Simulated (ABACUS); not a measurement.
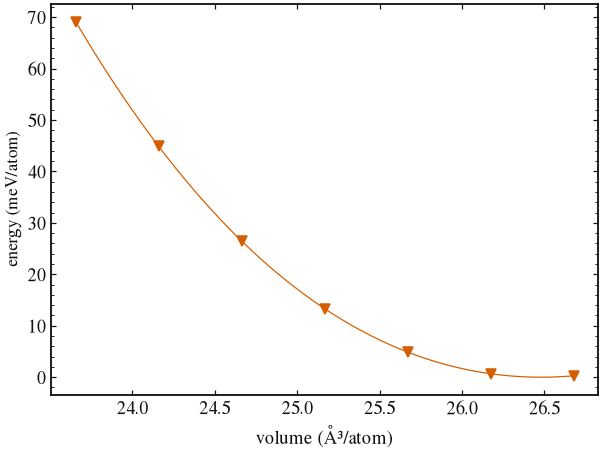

The picture above shows the energy against volume.

Method: DFT in plane waves or numerical atomic orbitals with pseudopotentials, no spin polarisation; energies at scaled volumes of the given cell, shape and fractions fixed, counted from the fit's minimum, third-order Birch-Murnaghan fit (ABACUS 3.10.1). Level: PBE.

### For which of these solids was it computed?
A. I, I4/mmm (No. 139)
B. Re, Fm-3m (No. 225)
C. InP, F-43m (No. 216)
D. NbRu, Pm-3m (No. 221)

C, InP: energy from 0.27 meV/atom to 69.12 meV/atom, V0 26.48 Å³/atom, B0 59.6 GPa. The others give: NbRu, energy from 0.64 meV/atom to 47.43 meV/atom, V0 16.02 Å³/atom, B0 231 GPa; I, energy from 0.16 meV/atom to 16.19 meV/atom, V0 44.95 Å³/atom, B0 22.4 GPa; Re, energy from 1 meV/atom to 115 meV/atom, V0 15 Å³/atom, B0 364 GPa.

For I, limits of the calculation: the atomic fractions, and in a volume scan the shape, are frozen while scaling, which makes layered, chain and framework solids too stiff.

Timing: 32 timed runs behind this (PBE equation of state) took 4.2 s to 4.6 min of wall time each (median 7.2 s), on 4 MPI ranks of Intel Xeon Platinum 8375C (Ice Lake) or Intel Xeon Platinum 8488C (Sapphire Rapids). Launch command: `OMP_NUM_THREADS=1 mpirun -np 4 abacus > log`. The hosts were shared with other jobs, which can slow a run.
